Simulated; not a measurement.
Input file:

```
crystal:
  lattice:
    - [5.0605222284, 0.0, 0.0]
    - [-2.5302611142, 4.3825408062, 0.0]
    - [0.0, 0.0, 5.54135331]
  atoms:
    - { symbol: Si, position: [0.5, 0.0, 0.0] }
    - { symbol: Si, position: [0.5, 0.5, 0.6666666667] }
    - { symbol: Si, position: [0.0, 0.5, 0.3333333333] }
    - { symbol: O, position: [0.20860537, 0.79139463, 0.1666666667] }
    - { symbol: O, position: [0.20860537, 0.41721074, 0.5] }
    - { symbol: O, position: [0.41721074, 0.20860537, 0.8333333333] }
    - { symbol: O, position: [0.79139463, 0.20860537, 0.1666666667] }
    - { symbol: O, position: [0.79139463, 0.58278926, 0.5] }
    - { symbol: O, position: [0.58278926, 0.79139463, 0.8333333333] }
hamiltonian:
  xc: blyp
  pseudopotentials: { kind: paw }
kpoints:
  mp_grid: { grid: [6, 6, 5] }
scf:
  occupations: { method: fermi_dirac, width: 0.05 }
output:
  forces: true
  stress: true
  eigenvalues: true
  write_density: true
  write_potential: true
  elf: true
  volumetric_format: npy
relax:
  f_tol: 0.01
  max_steps: 40
  cell: { stress_tol: 0.05 }
```

Launched as:

```sh
dft run input.yaml --threads 4 --pin off --max-ram 11264MiB --backend cpu --events-out ev --progress --plain --runs-dir out
```

Below, planes, directions and counts refer to the conventional cell (a = 5.12 Å, b = 5.12 Å, c = 5.60 Å, α = 90.00°, β = 90.00°, γ = 120.00°).

The fields are those of the run's last geometry, not of the input's.

Space group P6₄22; a cell that goes back to a database of computed crystals (as listed there, or changed since), not necessarily the ambient phase.

Computed with an electronic-structure code, Kohn-Sham DFT of a periodic cell, BLYP, built-in PAW.

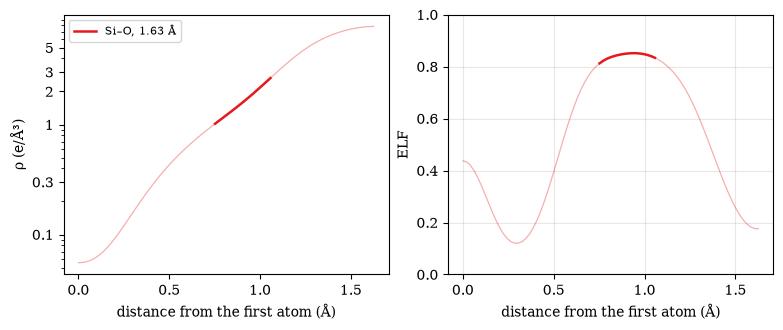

SiO₂. Valence charge density (pseudo) and electron localisation function along straight lines between neighbouring atoms. Thin, pale parts lie inside the atomic spheres.

Core electrons are frozen (PAW), and the valence fields are smoothed inside the atomic spheres.

### What kind of bonding do the profiles show?

Si–O (1.63 Å): the density is about 1.2 e/Å³ at the midpoint; the ELF peaks at about 0.85 between the atoms (a short, strongly polar bond).

Run time: the BLYP cell relaxation behind this (9 atoms in its input) took 18 s of wall time on 4 threads of AMD EPYC 7R43 (Zen 3), with a peak memory of 0.5 GiB. The host was shared, and the program was a development build.
